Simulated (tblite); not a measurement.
## SrCl$_{2}$: single-point calculation

- system: SrCl$_{2}$ (Fm-3m, 3 atoms in the cell)
- method: GFN1-xTB tight binding on a periodic cluster of cells at the zone centre (tblite 0.8.0)

The structure derives from an entry of the Crystallography Open Database. The geometry comes from this level: r2SCAN (a point of a series of volumes). It belongs to a series of runs on one base structure; here: volume -12%.

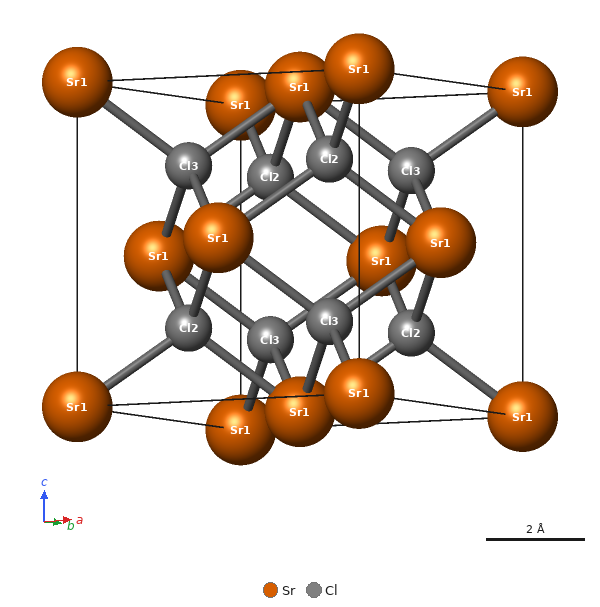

*The structure (ball-and-stick view of the cell 4 times as large as that of the calculation, set on its symmetry axes, seen at an oblique angle; atoms are numbered from 1 in the order of the input).*

Near neighbours in the crystal (not all of them lie inside the picture): Sr has 8 Cl at 2.90 Å; Cl has 4 Sr at 2.90 Å.

Results in brief

```csv
quantity,value
outcome,converged
space group (tolerance 0.01 Å),Fm-3m (225)
electrons treated,16
total energy,−254.4420 eV
band gap,5.33 eV
pressure,−2.97 GPa
hardware,"1 thread of Arm Neoverse V1, 24 GiB of memory available, shared host"
wall time,11 s
peak memory,0.19 GiB
```

Input file
```python
import json
from ase import Atoms
from ase.build import make_supercell
from ase.units import Bohr, GPa, Hartree
from tblite.interface import Calculator

atoms = Atoms(['Sr', 'Cl', 'Cl'],
              cell=[[-0.0, 3.351743, 3.351743], [3.351743, 0.0, 3.351743], [3.351743, 3.351743, 0.0]],
              scaled_positions=[[0.0, -0.0, -0.0], [0.25, 0.25, 0.25], [0.75, 0.75, 0.75]],
              pbc=True)
cluster = make_supercell(atoms, [[-2, 2, 2], [2, -2, 2], [2, 2, -2]])
calc = Calculator('GFN1-xTB', cluster.numbers, cluster.positions / Bohr, lattice=cluster.cell[:] / Bohr, periodic=cluster.pbc)
calc.set('temperature', 0.02 / Hartree)
calc.set('max-iter', 150)
res = calc.singlepoint()
levels = res.get('orbital-energies') * Hartree
nv = round(res.get('orbital-occupations').sum() / 2)
cells = len(cluster) // len(atoms)
out = {'energy_per_cell': res.get('energy') * Hartree / cells, 'homo': levels[nv - 1], 'lumo': levels[nv],
       'stress': (-res.get('virial') * Hartree / cluster.get_volume() / GPa).tolist(), 'charges': res.get('charges')[:len(atoms)].tolist(), 'electrons': 2 * nv / cells}
json.dump(out, open('results.json', 'w'))
for key, value in out.items():
    print(key, value)
```

Command:
```bash
python run.py
```

What the program printed
```
------------------------------------------------------------
  cycle        total energy    energy error   density error
------------------------------------------------------------
      1     -296.3894801509  -2.9593833E+02   7.1279626E-01
      2      3444.498829784   3.7408883E+03   1.1070762E+00
      3      3059.543929525  -3.8495490E+02   1.0469463E+00
      4      1506.319921523  -1.5532240E+03   7.2452819E-01
      5      126.9921650584  -1.3793278E+03   3.6326056E-01
      6      95.23729498421  -3.1754870E+01   3.2320843E-01
      7     -13.96712328190  -1.0920442E+02   2.7685369E-01
      8     -5.366230823146   8.6008925E+00   2.8097272E-01
      9     -182.8731756780  -1.7750694E+02   1.7735477E-01
     10     -296.0081031854  -1.1313493E+02   1.1074291E-01
     11     -299.1560120996  -3.1479089E+00   5.2695850E-02
     12     -298.9808038687   1.7520823E-01   9.0409291E-03
     13     -299.2147550591  -2.3395119E-01   7.1009049E-03
     14     -299.2172579377  -2.5028786E-03   6.2488535E-03
     15     -299.2169543986   3.0353908E-04   9.5743867E-04
     16     -299.2172095997  -2.5520112E-04   1.4930872E-03
     17     -299.2182561568  -1.0465571E-03   4.3029010E-04
     18     -299.2182516011   4.5557099E-06   1.1116336E-04
     19     -299.2182840222  -3.2421130E-05   4.8590332E-05
     20     -299.2182843804  -3.5822859E-07   1.2095566E-05
------------------------------------------------------------

 total:                                  10.738 sec
energy_per_cell -254.44200755702207
homo 32.25152766191046
lumo 37.577520687001346
stress [[-2.967628109054135, 0.0022886239681222504, 0.002288623968386404], [0.0022886239681222313, -2.967628109053894, 0.0022886239681256253], [0.002288623968386408, 0.0022886239681256465, -2.9676281090540737]]
charges [1.0075386526093777, -0.5077100973513999, -0.5072382885877618]
electrons 16.0
```
